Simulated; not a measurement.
**MgCO3 (Magnesite): levels at named points**

Aim: the gap, band edges and levels at named points of MgCO3 (Magnesite).

Computed with an electronic-structure code (DFT PBE, scalar-relativistic, plane waves, PAW, unless a step's input says otherwise).

That is the level of the relaxation; later steps name their own.

### Step 1. The structure to begin with

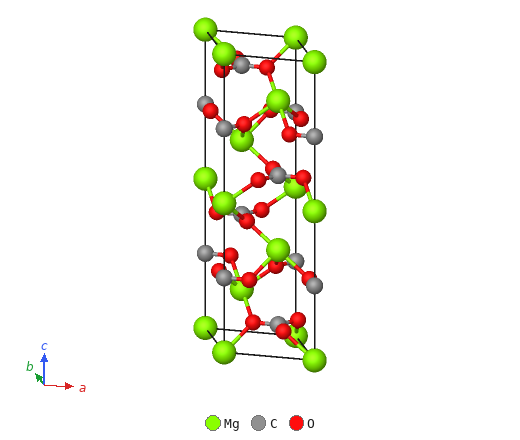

Start, viewed slightly off an axis; magnesium green, carbon grey, oxygen red. Atoms on the faces are drawn again on the opposite ones. The cell drawn here is the conventional one.

As a file:

```cif
data_structure
_symmetry_space_group_name_H-M 'P 1'
_symmetry_Int_Tables_number 1
_cell_length_a 5.6752
_cell_length_b 5.6752
_cell_length_c 5.6752
_cell_angle_alpha 48.181
_cell_angle_beta 48.181
_cell_angle_gamma 48.181
_cell_volume 93.04
loop_
_atom_site_label
_atom_site_type_symbol
_atom_site_fract_x
_atom_site_fract_y
_atom_site_fract_z
_atom_site_occupancy
Mg1 Mg 0.00000 0.00000 0.00000 1
Mg2 Mg 0.50000 0.50000 0.50000 1
C1 C 0.25000 0.25000 0.25000 1
C2 C 0.75000 0.75000 0.75000 1
O1 O 0.52760 0.97240 0.25000 1
O2 O 0.25000 0.52760 0.97240 1
O3 O 0.97240 0.25000 0.52760 1
O4 O 0.47240 0.02760 0.75000 1
O5 O 0.75000 0.47240 0.02760 1
O6 O 0.02760 0.75000 0.47240 1
```

Source of the structure: the Crystallography Open Database.

### Step 2. Quick check of gap, pressure and forces

Input file input.yaml:

```yaml
crystal:
  lattice:
    - [2.3165, 1.3374318986, 5.0053333333]
    - [-2.3165, 1.3374318986, 5.0053333333]
    - [0.0, -2.6748637972, 5.0053333333]
  atoms:
    - { symbol: Mg, position: [0.0, 0.0, 0.0] }
    - { symbol: Mg, position: [0.5, 0.5, 0.5] }
    - { symbol: C, position: [0.25, 0.25, 0.25] }
    - { symbol: C, position: [0.75, 0.75, 0.75] }
    - { symbol: O, position: [0.5276, 0.9724, 0.25] }
    - { symbol: O, position: [0.25, 0.5276, 0.9724] }
    - { symbol: O, position: [0.9724, 0.25, 0.5276] }
    - { symbol: O, position: [0.4724, 0.0276, 0.75] }
    - { symbol: O, position: [0.75, 0.4724, 0.0276] }
    - { symbol: O, position: [0.0276, 0.75, 0.4724] }
basis:
  ecutwfc: 420
kpoints:
  mp_grid: { grid: [6, 6, 6] }
hamiltonian:
  xc: pbe
scf:
  occupations: { method: gaussian, width: 0.1 }
output:
  forces: true
  stress: true
  eigenvalues: true
```

Started as:

```bash
$ dft run input.yaml --threads 2 --pin off --max-ram 5120MiB --backend cpu --events-out ev --progress --plain --runs-dir out
```

The program printed, shortened:

```text
[...]
SCF converged after 6 iterations
Free energy (F): -7759.573204 eV
[...]
E sigma→0 (E₀):  -7759.573204 eV
Fermi energy:    8.056466 eV
[...]
--- Forces (eV/Å), atoms counted from 1 ---
  atom   1  Mg    -0.00000000     0.00000000     0.00000000
  atom   2  Mg     0.00000000    -0.00000000     0.00000000
  atom   3  C      0.00000000     0.00000000     0.00000000
  atom   4  C     -0.00000000     0.00000000     0.00000000
  atom   5  O      0.29246696    -0.00000000     0.00000000
  atom   6  O     -0.14623348     0.25328382     0.00000000
  atom   7  O     -0.14623348    -0.25328382    -0.00000000
  atom   8  O     -0.29246696     0.00000000     0.00000000
[...]
--- Stress (GPa, compression-positive) ---
        6.230603       0.000000       0.000000
        0.000000       6.230603       0.000000
        0.000000       0.000000       3.260518
  P = ⅓ Tr σ = 5.2406 GPa (52.406 kbar)
--- Band table (eV; the first three rows and the last of 32) ---
[...]
```

It took 13 s on 2 threads of AMD EPYC (Zen 3), shared host; peak memory 0.43 GiB.

Read-out: pressure 5.2 GPa, largest force 0.29 eV/Å, gap on this mesh 5.10 eV.

(Continued in part 2 of 3.)
